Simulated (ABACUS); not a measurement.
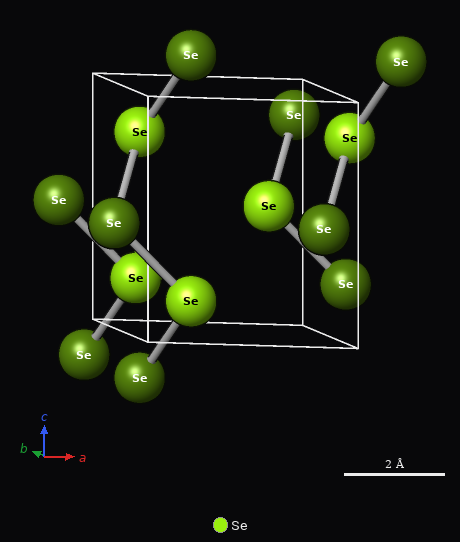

The structure (ball-and-stick view of the cell of the calculation, seen slightly off an axis; neighbours outside the cell are drawn fainter). Near neighbours in the crystal (not all of them lie inside the picture): Se has 2 Se at 2.26 to 2.33 Å.

## Single-point calculation, with input and output: Se (part 1 of 2)

- system: Se (P1, 3 atoms in the cell)
- method: Kohn-Sham DFT of a periodic cell, PBE, PseudoDojo NC SR 0.4.1 PBE standard, no spin polarisation (ABACUS 3.10.1)

The structure derives from an entry of the Crystallography Open Database. It belongs to a series of runs on one base structure; here: atoms moved at random by about 0.05 A.

## What the program printed
```
ABACUS v3.10.1

               Atomic-orbital Based Ab-initio Computation at UStc

 ------------------------------------------------------------------------------------

 READING GENERAL INFORMATION
                           global_out_dir = OUT.Se/
                           global_in_card = INPUT
                               pseudo_dir = ./
                              orbital_dir =
                                    DSIZE = 4
                                    GSIZE = 1

 READING UNITCELL INFORMATION
                                    ntype = 1
                  lattice constant (Bohr) = 1.88973
              lattice constant (Angstrom) = 1

 READING ATOM TYPE 1
                               atom label = Se
                      L=0, number of zeta = 1
                      L=1, number of zeta = 1
                      L=2, number of zeta = 1
             number of atom for this type = 3

                        TOTAL ATOM NUMBER = 3
DIRECT COORDINATES
    atom                   x                   y                   z     mag                  vx                  vy                  vz
taud_Se1            0.7838740000        0.7904350000        0.4983540000  0.0000        0.0000000000        0.0000000000        0.0000000000
taud_Se2            0.0185930000        0.2215440000        0.8349010000  0.0000        0.0000000000        0.0000000000        0.0000000000
taud_Se3            0.2043500000        0.9963550000        0.1720960000  0.0000        0.0000000000        0.0000000000        0.0000000000

                          Volume (Bohr^3) = 548.649
                             Volume (A^3) = 81.3013

 Lattice vectors: (Cartesian coordinate: in unit of a_0)
             +4.35517                  +0                  +0
             -2.17759            +3.77169                  +0
                   +0                  +0            +4.94945
 Reciprocal vectors: (Cartesian coordinate: in unit of 2 pi/a_0)
            +0.229612           +0.132567                  -0
                   -0           +0.265133                  -0
                   +0                  -0           +0.202043
 The esolver type has been set to : ksdft_pw

                PAO radial cut off (Bohr) = 10

 Read in pseudopotential file is Se.upf
                     pseudopotential type = NC
          exchange-correlation functional = PBE
                 nonlocal core correction = 1
                        valence electrons = 16
                                     lmax = 2
                           number of zeta = 3
                     number of projectors = 6
                           L of projector = 0
                           L of projector = 0
                           L of projector = 1
                           L of projector = 1
                           L of projector = 2
                           L of projector = 2
     initial pseudo atomic orbital number = 27

 SETUP THE ELECTRONS NUMBER
            electron number of element Se = 16
      total electron number of element Se = 48
            AUTOSET number of electrons:  = 48
                           occupied bands = 24
                                   NBANDS = 29
                                   NLOCAL = 27

%%%%%%%%%%%%%%%%%%%%%%%%%%%%%%%%%%%%%%%%%%%%%%%%%%%%%%%%%%%%%%%%%%%%%%%%%%%%%%%%%%%%%%%%%%%%%%%%%%%%%%%%%%
 Warning: the number of valence electrons in pseudopotential > 6 for Se: [Ar] 3d10 4s2 4p4
 Pseudopotentials with additional electrons can yield (more) accurate outcomes, but may be less efficient.
 If you're confident that your chosen pseudopotential is appropriate, you can safely ignore this warning.
%%%%%%%%%%%%%%%%%%%%%%%%%%%%%%%%%%%%%%%%%%%%%%%%%%%%%%%%%%%%%%%%%%%%%%%%%%%%%%%%%%%%%%%%%%%%%%%%%%%%%%%%%%

 SETUP THE PLANE WAVE BASIS
 energy cutoff for charge/potential (unit:Ry) = 348
            fft grid for charge/potential = [ 50, 50, 60 ]
                        fft grid division = [ 1, 1, 1 ]
        big fft grid for charge/potential = [ 50, 50, 60 ]
                                     nbxx = 150000
                                     nrxx = 150000

 SETUP PLANE WAVES FOR CHARGE/POTENTIAL
                    number of plane waves = 60193
                         number of sticks = 1627

 PARALLEL PW FOR CHARGE/POTENTIAL
     PROC   COLUMNS(POT)             PW
        1           1627          60193
 --------------- sum -------------------
        1           1627          60193
                            number of |g| = 2657
                                  max |g| = 31.4659
                                  min |g| = 0

----------- Double Check Mixing Parameters Begin ------------
mixing_type: broyden
mixing_beta: 0.7
mixing_gg0: 1
mixing_gg0_min: 0.1
mixing_ndim: 8
----------- Double Check Mixing Parameters End ------------

 LATTICE VECTORS: (CARTESIAN COORDINATE: IN UNIT OF A0)
             +4.35517                  +0                  +0
             -2.17759            +3.77169                  +0
                   +0                  +0            +4.94945
                       right hand lattice = 1
                                   NORM_A = 4.35517
                                   NORM_B = 4.35517
                                   NORM_C = 4.94945
                           ALPHA (DEGREE) = 90
                           BETA  (DEGREE) = 90
                           GAMMA (DEGREE) = 120

 The lattice vectors have been changed (STRU_SIMPLE.cif)

(for optimal symmetric configuration:)
                             BRAVAIS TYPE = 4
                     BRAVAIS LATTICE NAME = 04. Hexagonal cell
                                    ibrav = 4
                                    IBRAV = 4
                                  BRAVAIS = HEXAGONAL CELL
                       LATTICE CONSTANT A = 4.35517
                                C/A RATIO = 1.13645
Original cell was already a primitive cell.
                        ROTATION MATRICES = 24
              PURE POINT GROUP OPERATIONS = 1
                   SPACE GROUP OPERATIONS = 1
                              POINT GROUP = C_1
               POINT GROUP IN SPACE GROUP = C_1

 SETUP K-POINTS
                                    nspin = 1
                   Input type of k points = Monkhorst-Pack(Gamma)
                                   nkstot = 294
                       right hand lattice = 1
(for reciprocal lattice: )
                             BRAVAIS TYPE = 4
                     BRAVAIS LATTICE NAME = 04. Hexagonal cell
                                    ibrav = 4
                       right hand lattice = 1
(for k-lattice: )
                             BRAVAIS TYPE = 4
                     BRAVAIS LATTICE NAME = 04. Hexagonal cell
                                    ibrav = 4
                       right hand lattice = 1
                        ROTATION MATRICES = 24
                               nkstot_ibz = 148
K-POINTS REDUCTION ACCORDING TO SYMMETRY
     IBZ    DIRECT_X    DIRECT_Y    DIRECT_Z  WEIGHT  ibz2bz
       1  0.00000000  0.00000000  0.00000000  0.0034       0
       2  0.14285714  0.00000000  0.00000000  0.0068       1
       3  0.28571429  0.00000000  0.00000000  0.0068       2
       4  0.42857143  0.00000000  0.00000000  0.0068       3
       5  0.00000000  0.14285714  0.00000000  0.0068       7
       6  0.14285714  0.14285714  0.00000000  0.0068       8
       7  0.28571429  0.14285714  0.00000000  0.0068       9
       8  0.42857143  0.14285714  0.00000000  0.0068      10
       9  0.42857143 -0.14285714  0.00000000  0.0068      11
      10  0.28571429 -0.14285714  0.00000000  0.0068      12
      11 -0.14285714  0.14285714  0.00000000  0.0068      13
      12  0.00000000  0.28571429  0.00000000  0.0068      14
      13  0.14285714  0.28571429  0.00000000  0.0068      15
      14  0.28571429  0.28571429  0.00000000  0.0068      16
      15  0.42857143  0.28571429  0.00000000  0.0068      17
      16  0.42857143 -0.28571429  0.00000000  0.0068      18
      17 -0.28571429  0.28571429  0.00000000  0.0068      19
      18 -0.14285714  0.28571429  0.00000000  0.0068      20
      19  0.00000000  0.42857143  0.00000000  0.0068      21
      20  0.14285714  0.42857143  0.00000000  0.0068      22
      21  0.28571429  0.42857143  0.00000000  0.0068      23
      22  0.42857143  0.42857143  0.00000000  0.0068      24
      23 -0.42857143  0.42857143  0.00000000  0.0068      25
      24 -0.28571429  0.42857143  0.00000000  0.0068      26
      25 -0.14285714  0.42857143  0.00000000  0.0068      27
      26  0.00000000  0.00000000  0.16666667  0.0068      49
      27  0.14285714  0.00000000  0.16666667  0.0068      50
      28  0.28571429  0.00000000  0.16666667  0.0068      51
      29  0.42857143  0.00000000  0.16666667  0.0068      52
      30  0.42857143  0.00000000 -0.16666667  0.0068      53
[... 118 further k points ...]

                               nkstot now = 148
[... K-POINTS DIRECT COORDINATES: 148 rows ...]

           k-point number in this process = 37
       minimum distributed K point number = 37
[... stars of the k points ...]

[... K-POINTS CARTESIAN COORDINATES: 37 rows ...]

[... K-POINTS DIRECT COORDINATES: 37 rows ...]

 SETUP PLANE WAVES FOR WAVE FUNCTIONS
     energy cutoff for wavefunc (unit:Ry) = 87
              fft grid for wave functions = [ 50, 50, 60 ]
                    number of plane waves = 9215
                         number of sticks = 463

 PARALLEL PW FOR WAVE FUNCTIONS
     PROC   COLUMNS(POT)             PW
        1            463           9215
 --------------- sum -------------------
        1            463           9215

 SETUP NONLOCAL PSEUDOPOTENTIALS IN PLANE WAVE BASIS
 Se non-local projectors:
 projector 1 L=0
 projector 2 L=0
 projector 3 L=1
 projector 4 L=1
 projector 5 L=2
 projector 6 L=2
      TOTAL NUMBER OF NONLOCAL PROJECTORS = 54

 Init Non-Local PseudoPotential table :
 Init Non-Local-Pseudopotential done.

                                     npwx = 7551

 Make real space PAO into reciprocal space.
       max mesh points in Pseudopotential = 1001
     dq(describe PAO in reciprocal space) = 0.01
                                    max q = 1124

 number of pseudo atomic orbitals for Se is 3
WARNING: norm of atomic wavefunction # 3 of atomic type Se is 0.999991, renormalized

 -------------------------------------------
 SELF-CONSISTENT
 -------------------------------------------
                                 init_chg = atomic

 PW ALGORITHM --------------- ION=   1  ELEC=   1--------------------------------

 Notice: Threshold on eigenvalues was too large.
 hsover_error=0.48 > DRHO=0.0316015
 Origin diag ethr = 0.01
 New diag ethr = 6.58366e-05

 Density error is 0.0318915782047
                          Error Threshold = 6.58365584708e-05
----------------------------------------------------------
     Energy           Rydberg                 eV
----------------------------------------------------------
 E_KohnSham     -727.3917837838      -9896.6729378435
 E_Harris       -726.9945549983      -9891.2683629507
 E_Fermi        0.5846644019         7.9547672831
----------------------------------------------------------

 PW ALGORITHM --------------- ION=   1  ELEC=   2--------------------------------

 Density error is 0.00261553723094
                          Error Threshold = 6.64407879264e-05
----------------------------------------------------------
     Energy           Rydberg                 eV
----------------------------------------------------------
 E_KohnSham     -727.3942931057      -9896.7070789196
 E_Harris       -727.1483824644      -9893.3612929993
 E_Fermi        0.5891205914         8.0153968522
----------------------------------------------------------

 PW ALGORITHM --------------- ION=   1  ELEC=   3--------------------------------

 Density error is 0.000205081505138
                          Error Threshold = 5.44903589779e-06
----------------------------------------------------------
     Energy           Rydberg                 eV
----------------------------------------------------------
 E_KohnSham     -727.3948006239      -9896.7139840594
 E_Harris       -727.3965907934      -9896.7383405647
 E_Fermi        0.5928973408         8.0667821636
----------------------------------------------------------

 PW ALGORITHM --------------- ION=   1  ELEC=   4--------------------------------

 Density error is 9.78855314539e-06
                          Error Threshold = 4.27253135704e-07
----------------------------------------------------------
     Energy           Rydberg                 eV
----------------------------------------------------------
 E_KohnSham     -727.3948361148      -9896.7144669373
 E_Harris       -727.3791816377      -9896.5014768503
 E_Fermi        0.5931813627         8.0706464806
----------------------------------------------------------

 PW ALGORITHM --------------- ION=   1  ELEC=   5--------------------------------

 Density error is 3.12927047603e-06
                          Error Threshold = 2.03928190529e-08
----------------------------------------------------------
     Energy           Rydberg                 eV
```

The command was `OMP_NUM_THREADS=1 mpirun -np 4 abacus > log`.
